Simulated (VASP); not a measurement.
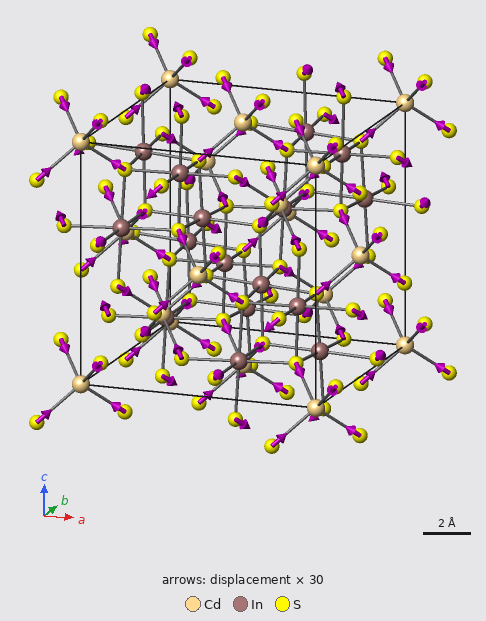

This is a relaxation of solid CdIn2S4 (set up in Fd-3m). The starting structure is drawn; purple arrows show the displacements (the part carried along by the change of the cell is left out), magnified 30 times.

A ball-and-stick model of the conventional cell (4 times the calculation's cell), seen slightly off an axis. Lengths and directions refer to the drawn axes.

The run lets cell and atoms move.

These are results of VASP 6.6.1, Kohn-Sham DFT of a periodic cell, PBE, VASP PAW PBE potentials, minimal, not measurements.

Input file:
```
SYSTEM = CdIn2S4
PREC = Accurate ; ENCUT = 300
EDIFF = 1E-6 ; ISMEAR = 0
SIGMA = 0.03 ; LREAL = .False.
LASPH = .True. ; NELM = 80
ALGO = Normal ; ISIF = 3
LWAVE = .False. ; LCHARG = .False.
GGA = PE ; IBRION = 2
NSW = 90 ; EDIFFG = -0.01
```

Launched with:
```bash
cat potpaw_PBE.64/Cd/POTCAR potpaw_PBE.64/In/POTCAR potpaw_PBE.64/S/POTCAR > POTCAR
mpirun -np 4 vasp_std > vasp.out
```

Which element moves most?

Sulfur: up to 0.029 Å, against 0.000 Å for indium.

Describe the change and its energy.

The energy falls by 31.7 meV per atom in 6 geometry steps. Largest force component: 0.42 eV/Å at the start, 0.0041 eV/Å at the end. The pressure goes from 6.04 to −0.06 GPa. The largest moves relative to the cell, 0.029 Å, are those of S atoms. In and Cd stay in place. Cell: a = b = c 10.797 → 11.031 Å (+2.2 %). Volume +6.6 %. Among the contacts that change: In–S 2.586 → 2.657 Å, Cd–S 2.543 → 2.569 Å. The space group stays Fd-3m (No. 227).

Cost: the PBE cell relaxation behind this (14 atoms in its input) needed 1.8 min of wall time on 4 MPI ranks of Intel Xeon Platinum 8488C (Sapphire Rapids). The host was shared with other jobs, which can slow a run.
